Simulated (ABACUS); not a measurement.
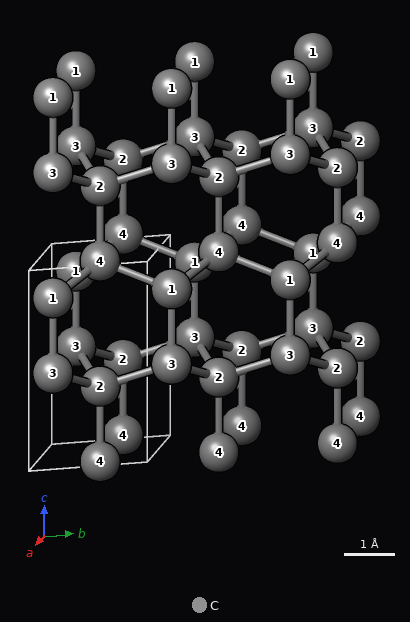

The input geometry (ball-and-stick view of the cell of the calculation, repeated 2 × 3 × 2, seen slightly off an axis; atoms are numbered from 1 in the order of the input). Near neighbours in the crystal (not all of them lie inside the picture): C has 4 C at 1.54 Å.

# Geometry relaxation of C (part 1 of 4)

- system: C (P6₃/mmc, 4 atoms in the cell)
- method: Kohn-Sham DFT of a periodic cell, M06-L, SG15 ONCV 1.2 PBE, no spin polarisation (ABACUS 3.10.1)

The structure derives from an entry of the Crystallography Open Database.

### The program's output
```
ABACUS v3.10.1

               Atomic-orbital Based Ab-initio Computation at UStc

 ------------------------------------------------------------------------------------

 READING GENERAL INFORMATION
                           global_out_dir = OUT.C/
                           global_in_card = INPUT
                               pseudo_dir = ./
                              orbital_dir =
                                    DSIZE = 4
                                    GSIZE = 1

 READING UNITCELL INFORMATION
                                    ntype = 1
                  lattice constant (Bohr) = 1.88973
              lattice constant (Angstrom) = 1

 READING ATOM TYPE 1
                               atom label = C
                      L=0, number of zeta = 1
                      L=1, number of zeta = 1
                      L=2, number of zeta = 1
             number of atom for this type = 4

                        TOTAL ATOM NUMBER = 4
DIRECT COORDINATES
    atom                   x                   y                   z     mag                  vx                  vy                  vz
taud_C1            0.6666666667        0.3333333333        0.9375000000  0.0000        0.0000000000        0.0000000000        0.0000000000
taud_C2            0.3333333333        0.6666666667        0.4375000000  0.0000        0.0000000000        0.0000000000        0.0000000000
taud_C3            0.6666666667        0.3333333333        0.5625000000  0.0000        0.0000000000        0.0000000000        0.0000000000
taud_C4            0.3333333333        0.6666666667        0.0625000000  0.0000        0.0000000000        0.0000000000        0.0000000000

                          Volume (Bohr^3) = 153.109
                             Volume (A^3) = 22.6884

 Lattice vectors: (Cartesian coordinate: in unit of a_0)
              +2.5221                  +0                  +0
             -1.26105             +2.1842                  +0
                   +0                  +0             +4.1186
 Reciprocal vectors: (Cartesian coordinate: in unit of 2 pi/a_0)
            +0.396495           +0.228916                  -0
                   -0           +0.457833                  -0
                   +0                  -0           +0.242801
 The esolver type has been set to : ksdft_pw

                PAO radial cut off (Bohr) = 10

 Read in pseudopotential file is C_ONCV_PBE-1.2.upf
                     pseudopotential type = NC
          exchange-correlation functional = PBE
                 nonlocal core correction = 0
                        valence electrons = 4
                                     lmax = 1
                           number of zeta = 0
                     number of projectors = 4
                           L of projector = 0
                           L of projector = 0
                           L of projector = 1
                           L of projector = 1
 XC functional updated to : MGGA_X_M06_L+MGGA_C_M06_L
          exchange-correlation functional = MGGA_X_M06_L+MGGA_C_M06_L
     initial pseudo atomic orbital number = 0

 SETUP THE ELECTRONS NUMBER
             electron number of element C = 4
       total electron number of element C = 16
            AUTOSET number of electrons:  = 16
                           occupied bands = 8
                                   NBANDS = 12
                                   NLOCAL = 36

 SETUP THE PLANE WAVE BASIS
 energy cutoff for charge/potential (unit:Ry) = 380
            fft grid for charge/potential = [ 30, 30, 50 ]
                        fft grid division = [ 1, 1, 1 ]
        big fft grid for charge/potential = [ 30, 30, 50 ]
                                     nbxx = 45000
                                     nrxx = 45000

 SETUP PLANE WAVES FOR CHARGE/POTENTIAL
                    number of plane waves = 19087
                         number of sticks = 595

 PARALLEL PW FOR CHARGE/POTENTIAL
     PROC   COLUMNS(POT)             PW
        1            595          19087
 --------------- sum -------------------
        1            595          19087
                            number of |g| = 971
                                  max |g| = 34.2256
                                  min |g| = 0

----------- Double Check Mixing Parameters Begin ------------
mixing_type: broyden
mixing_beta: 0.7
mixing_gg0: 1
mixing_gg0_min: 0.1
mixing_ndim: 8
----------- Double Check Mixing Parameters End ------------

 LATTICE VECTORS: (CARTESIAN COORDINATE: IN UNIT OF A0)
              +2.5221                  +0                  +0
             -1.26105             +2.1842                  +0
                   +0                  +0             +4.1186
                       right hand lattice = 1
                                   NORM_A = 2.5221
                                   NORM_B = 2.5221
                                   NORM_C = 4.1186
                           ALPHA (DEGREE) = 90
                           BETA  (DEGREE) = 90
                           GAMMA (DEGREE) = 120

 The lattice vectors have been changed (STRU_SIMPLE.cif)

(for optimal symmetric configuration:)
                             BRAVAIS TYPE = 4
                     BRAVAIS LATTICE NAME = 04. Hexagonal cell
                                    ibrav = 4
                                    IBRAV = 4
                                  BRAVAIS = HEXAGONAL CELL
                       LATTICE CONSTANT A = 2.5221
                                C/A RATIO = 1.633
Original cell was already a primitive cell.
                        ROTATION MATRICES = 24
              PURE POINT GROUP OPERATIONS = 12
                   SPACE GROUP OPERATIONS = 24
                                       C2 = 3
                                       C3 = 2
                                       C4 = 0
                                       C6 = 0
                                       S1 = 3
                                       S3 = 0
                                       S4 = 0
                                       S6 = 2
                              POINT GROUP = D_3d
                                       C2 = 7
                                       C3 = 2
                                       C4 = 0
                                       C6 = 2
                                       S1 = 7
                                       S3 = 2
                                       S4 = 0
                                       S6 = 2
               POINT GROUP IN SPACE GROUP = D_6h

 SETUP K-POINTS
                                    nspin = 1
                   Input type of k points = Monkhorst-Pack(Gamma)
                                   nkstot = 256
                       right hand lattice = 1
(for reciprocal lattice: )
                             BRAVAIS TYPE = 4
                     BRAVAIS LATTICE NAME = 04. Hexagonal cell
                                    ibrav = 4
                       right hand lattice = 1
(for k-lattice: )
                             BRAVAIS TYPE = 4
                     BRAVAIS LATTICE NAME = 04. Hexagonal cell
                                    ibrav = 4
                       right hand lattice = 1
                        ROTATION MATRICES = 24
                               nkstot_ibz = 30
K-POINTS REDUCTION ACCORDING TO SYMMETRY
     IBZ    DIRECT_X    DIRECT_Y    DIRECT_Z  WEIGHT  ibz2bz
       1  0.00000000  0.00000000  0.00000000  0.0039       0
       2 -0.12500000  0.12500000  0.00000000  0.0234       1
       3 -0.25000000  0.25000000  0.00000000  0.0234       2
       4 -0.37500000  0.37500000  0.00000000  0.0234       3
       5  0.50000000  0.50000000  0.00000000  0.0117       4
       6 -0.12500000  0.25000000  0.00000000  0.0234       9
       7 -0.25000000  0.37500000  0.00000000  0.0469      10
       8  0.50000000  0.37500000  0.00000000  0.0469      11
       9  0.50000000  0.25000000  0.00000000  0.0234      18
      10  0.37500000  0.37500000  0.00000000  0.0234      19
      11  0.00000000  0.00000000  0.25000000  0.0078      64
      12 -0.12500000  0.12500000  0.25000000  0.0469      65
      13 -0.25000000  0.25000000  0.25000000  0.0469      66
      14 -0.37500000  0.37500000  0.25000000  0.0469      67
      15  0.50000000  0.50000000  0.25000000  0.0234      68
      16 -0.12500000  0.25000000  0.25000000  0.0469      73
      17 -0.25000000  0.37500000  0.25000000  0.0938      74
      18  0.50000000  0.37500000  0.25000000  0.0938      75
      19  0.50000000  0.25000000  0.25000000  0.0469      82
      20  0.37500000  0.37500000  0.25000000  0.0469      83
      21  0.00000000  0.00000000  0.50000000  0.0039     128
      22 -0.12500000  0.12500000  0.50000000  0.0234     129
      23 -0.25000000  0.25000000  0.50000000  0.0234     130
      24 -0.37500000  0.37500000  0.50000000  0.0234     131
      25  0.50000000  0.50000000  0.50000000  0.0117     132
      26 -0.12500000  0.25000000  0.50000000  0.0234     137
      27 -0.25000000  0.37500000  0.50000000  0.0469     138
      28  0.50000000  0.37500000  0.50000000  0.0469     139
      29  0.50000000  0.25000000  0.50000000  0.0234     146
      30  0.37500000  0.37500000  0.50000000  0.0234     147

                               nkstot now = 30
[... K-POINTS DIRECT COORDINATES: 30 rows ...]

           k-point number in this process = 8
       minimum distributed K point number = 7
[... stars of the k points ...]

[... K-POINTS CARTESIAN COORDINATES: 8 rows ...]

[... K-POINTS DIRECT COORDINATES: 8 rows ...]

 SETUP PLANE WAVES FOR WAVE FUNCTIONS
     energy cutoff for wavefunc (unit:Ry) = 95
              fft grid for wave functions = [ 30, 30, 50 ]
                    number of plane waves = 3489
                         number of sticks = 199

 PARALLEL PW FOR WAVE FUNCTIONS
     PROC   COLUMNS(POT)             PW
        1            199           3489
 --------------- sum -------------------
        1            199           3489

 SETUP NONLOCAL PSEUDOPOTENTIALS IN PLANE WAVE BASIS
 C non-local projectors:
 projector 1 L=0
 projector 2 L=0
 projector 3 L=1
 projector 4 L=1
      TOTAL NUMBER OF NONLOCAL PROJECTORS = 32

 Init Non-Local PseudoPotential table :
 Init Non-Local-Pseudopotential done.

                                     npwx = 2413

 -------------------------------------------
 STEP OF RELAXATION : 1
 -------------------------------------------
                                 init_chg = atomic

 PW ALGORITHM --------------- ION=   1  ELEC=   1--------------------------------
 Notice: Threshold on eigenvalues was too large.
 hsover_error=0.16 > DRHO=0.151359
 Origin diag ethr = 0.01
 New diag ethr = 0.000945994

 Density error is 0.151882500308
                          Error Threshold = 0.000945994207168
----------------------------------------------------------
     Energy           Rydberg                 eV
----------------------------------------------------------
 E_KohnSham     -45.4039672696       -617.7526666716
 E_Harris       -44.0731550095       -599.6460369662
 E_Fermi        1.0904155160         14.8358642058
----------------------------------------------------------

 PW ALGORITHM --------------- ION=   1  ELEC=   2--------------------------------

 Density error is 0.0277456441706
                          Error Threshold = 0.000949265626927
----------------------------------------------------------
     Energy           Rydberg                 eV
----------------------------------------------------------
 E_KohnSham     -45.4410017823       -618.2565470678
 E_Harris       -45.1008077020       -613.6279691492
 E_Fermi        1.0896579174         14.8255565470
----------------------------------------------------------

 PW ALGORITHM --------------- ION=   1  ELEC=   3--------------------------------

 Density error is 0.000554174908609
                          Error Threshold = 0.000173410276066
----------------------------------------------------------
     Energy           Rydberg                 eV
----------------------------------------------------------
 E_KohnSham     -45.4521908311       -618.4087818865
 E_Harris       -45.5065879612       -619.1488928102
 E_Fermi        1.1467550715         15.6024031831
----------------------------------------------------------

 PW ALGORITHM --------------- ION=   1  ELEC=   4--------------------------------

 Density error is 7.10830397338e-05
                          Error Threshold = 3.46359317881e-06
----------------------------------------------------------
     Energy           Rydberg                 eV
----------------------------------------------------------
 E_KohnSham     -45.4522795612       -618.4099891212
 E_Harris       -45.4660589704       -618.5974676013
 E_Fermi        1.1458476858         15.5900575666
----------------------------------------------------------

 PW ALGORITHM --------------- ION=   1  ELEC=   5--------------------------------

 Density error is 4.14999002018e-06
                          Error Threshold = 4.44268998336e-07
----------------------------------------------------------
     Energy           Rydberg                 eV
----------------------------------------------------------
 E_KohnSham     -45.4524194782       -618.4118927899
 E_Harris       -45.4555086939       -618.4539237258
 E_Fermi        1.1470188964         15.6059927042
----------------------------------------------------------

 PW ALGORITHM --------------- ION=   1  ELEC=   6--------------------------------

 Density error is 1.35562236887e-06
                          Error Threshold = 2.59374376261e-08
----------------------------------------------------------
     Energy           Rydberg                 eV
----------------------------------------------------------
 E_KohnSham     -45.4524510904       -618.4123228961
 E_Harris       -45.4504499792       -618.3850963815
 E_Fermi        1.1475914978         15.6137833464
----------------------------------------------------------

 PW ALGORITHM --------------- ION=   1  ELEC=   7--------------------------------

 Density error is 3.35840918442e-07
                          Error Threshold = 8.47263980543e-09
----------------------------------------------------------
     Energy           Rydberg                 eV
----------------------------------------------------------
 E_KohnSham     -45.4524493733       -618.4122995334
 E_Harris       -45.4515098251       -618.3995163245
 E_Fermi        1.1478768680         15.6176660070
----------------------------------------------------------

 PW ALGORITHM --------------- ION=   1  ELEC=   8--------------------------------

 Density error is 3.75762775427e-09
                          Error Threshold = 2.09900574026e-09
----------------------------------------------------------
     Energy           Rydberg                 eV
----------------------------------------------------------
 E_KohnSham     -45.4524502538       -618.4123115127
 E_KS(sigma->0) -45.4524502538       -618.4123115127
 E_Harris       -45.4524945115       -618.4129136697
 E_band         4.6757268631         63.6165276300
 E_one_elec     15.7917682722        214.8580299980
 E_Hartree      3.9991441264         54.4111472425
 E_xc           -14.1698660138       -192.7909176840
 E_Ewald        -51.0734966386       -694.8905710691
 E_entropy(-TS) 0.0000000000         0.0000000000
 E_descf        0.0000000000         0.0000000000
 E_exx          0.0000000000         0.0000000000
 E_Fermi        1.1480207030         15.6196229827
----------------------------------------------------------

 charge density convergence is achieved
 final etot is -618.41231151 eV
 EFERMI = 15.619622983 eV

 STATE ENERGY(eV) AND OCCUPATIONS    NSPIN == 1
[... levels at 8 further k points ...]

------------------------------------------------------------------------------------------
 TOTAL-FORCE (eV/Angstrom)
```

Command: `OMP_NUM_THREADS=1 mpirun -np 4 abacus > log`.
